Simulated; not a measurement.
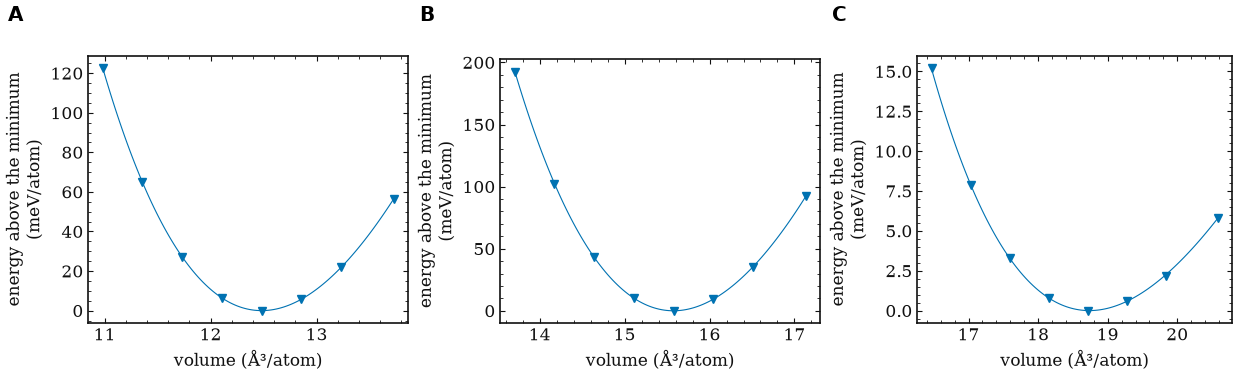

Each panel shows the energy above the minimum against volume for one of these solids: KBrO₃, R3m (No. 160); Ta₂Co, I4/mcm (No. 140); TiPbO₃, Pm-3m (No. 221).

Calculation: third-order Birch-Murnaghan fit to density functional energies at scaled volumes of the given relaxed cell, shape and atoms relaxed at each volume (as far as symmetry leaves them free); energies count from the fitted minimum; plane waves with PAW datasets, Γ-centred k mesh. Level: PBE, no spin polarisation.

> Which panel belongs to which solid?

A is TiPbO₃ (energy above the minimum from 0.0 meV/atom to 122.5 meV/atom, V0 12.48 Å³/atom, B0 173 GPa); B is Ta₂Co (energy above the minimum from 0.0 meV/atom to 192.7 meV/atom, V0 15.57 Å³/atom, B0 222 GPa); C is KBrO₃ (energy above the minimum from 0.0 meV/atom to 15.2 meV/atom, V0 18.74 Å³/atom, B0 12.9 GPa).

For Ta₂Co, limits of the calculation: no spin polarisation, a magnetic state may lie lower.

Cost: 24 of the runs behind this (inputs of 5 to 6 atoms) needed 1.4 s to 1.8 min of wall time each (median 42 s), on one thread of various AMD EPYC and Intel Xeon processors. The hosts were shared with other jobs. The program was a development build.
